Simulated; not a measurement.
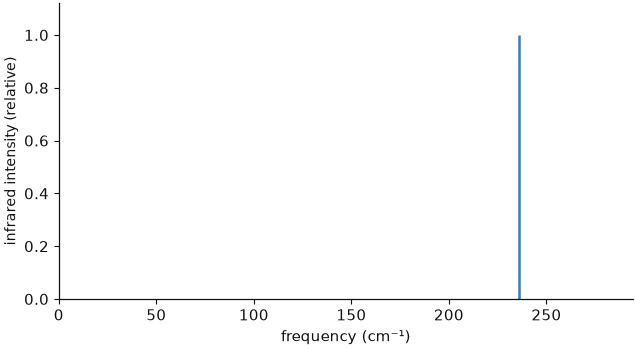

**Figure.** Infrared spectrum of the zone-centre phonons for HfO₂, space group Fm-3m (No. 225). The spectrum is scaled to its strongest line. These are zero-field (TO) frequencies; inactive modes don't show.

The strongest infrared line is at 236.0 cm⁻¹, the only infrared-active level.

Computed with an electronic-structure code: perturbation theory at the zone centre of a relaxed insulator, optical modes (intensities summed over a level), dielectric tensors and Born charges, a negative frequency is imaginary, spin-unpolarised plane waves. Level: PBEsol.

periodic directions 3; potentials PAW; wave cutoff 420 eV; k mesh 8×8×8.

Structure:
```cif
data_structure
_symmetry_space_group_name_H-M 'P 1'
_symmetry_Int_Tables_number 1
_cell_length_a 3.5665
_cell_length_b 3.5665
_cell_length_c 3.5665
_cell_angle_alpha 60.000
_cell_angle_beta 60.000
_cell_angle_gamma 60.000
_cell_volume 32.08
loop_
_atom_site_label
_atom_site_type_symbol
_atom_site_fract_x
_atom_site_fract_y
_atom_site_fract_z
_atom_site_occupancy
Hf1 Hf 0.00000 0.00000 0.00000 1
O1 O 0.25000 0.25000 0.25000 1
O2 O 0.75000 0.75000 0.75000 1
```

Time and hardware: the PBEsol phonon run behind this took 37 s (wall time) on 2 threads of Arm Neoverse N1. Command: `dft run input.yaml --threads 2 --pin off --max-ram 2211MiB --backend cpu --events-out ev --progress --plain --runs-dir out`. The host was shared, so the time is rough. The program was a development build.
